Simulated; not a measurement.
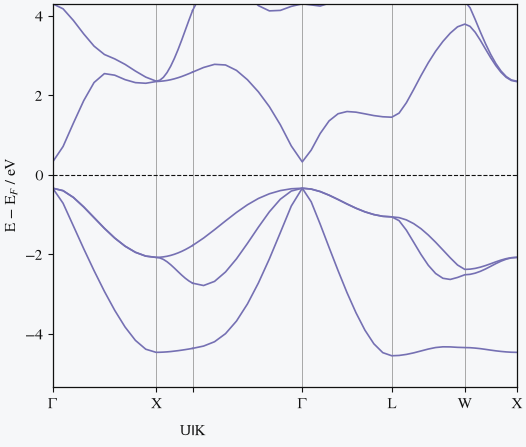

Band structure. Energies are counted from the Fermi level.

Question: Which of these calculations gave it?
A. rocksalt NbC, space group Fm-3m (No. 225), 2 atoms in the primitive cell (cubic a = 4.469 Å); RPBE
B. zincblende InP, space group F-43m (No. 216), 2 atoms in the primitive cell (cubic a = 5.861 Å); HSE03
C. zincblende CdTe, space group F-43m (No. 216), 2 atoms in the primitive cell, relaxed with r2SCAN (cubic a = 6.560 Å); PBE

Answer: C. The bands leave a gap. The gap along this path is 0.66 eV and direct: both edges lie at Γ. Three bands meet at the valence-band top at Γ: it is triply degenerate (spin aside). The top valence band spans 2.0 eV and the lowest conduction band 3.5 eV. A face-centred cubic lattice: the path Γ–X–U|K–Γ–L–W–X runs through the special points of its Brillouin zone.

PBE, built-in PAW set, no spin polarisation, no spin-orbit coupling, 6×6×6 k mesh, 420 eV cutoff, Fermi-Dirac smearing of 0.02 eV.

Spin-orbit coupling is left out, which matters for Te. LDA, GGA and most meta-GGA functionals understate gaps.

Wall-clock times with 2 atoms in the input: RPBE band structure, 1 s on 2 threads of Arm Neoverse V2; PBE band structure, 3.5 s on 2 threads of Arm Neoverse V2; HSE03 band structure, 2.1 min on 2 threads of Intel Xeon at 2.7 GHz. The times give a sense of scale, and aren't a controlled comparison. The hosts were shared with other jobs. The program was a development build.
